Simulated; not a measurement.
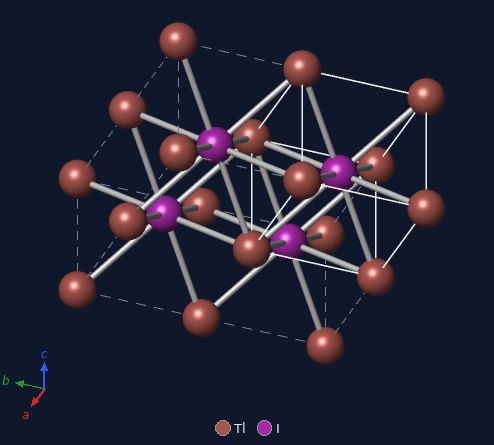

Structure drawing (ball-and-stick), viewed from a general direction. 2×2×1 cells are drawn; the solid outline is the conventional unit cell. Cell: a = 4.196 Å, b = 4.196 Å, c = 4.196 Å, α = 90.00°, β = 90.00°, γ = 90.00°.

Caption:

It has the composition TlI. Its lattice is primitive cubic, its space group Pm-3m (No. 221). Structure type: caesium chloride (CsCl, B2) type. The cell comprises 1 formula unit: 1 Tl, 1 I. Within bonding distance, the neighbour counts come to Tl 8 and I 8.

Origin of the cell: a structure as deposited in the Crystallography Open Database. Earlier steps of the study may have refined or changed the cell and positions. A calculation with the program used it as input.

Cost: the run behind this (2 atoms in its input, 2 SCF iterations) took 6 s of wall time on one thread of Arm Neoverse V1, with a peak memory of 0.3 GiB. The host was shared, and the program was a development build.
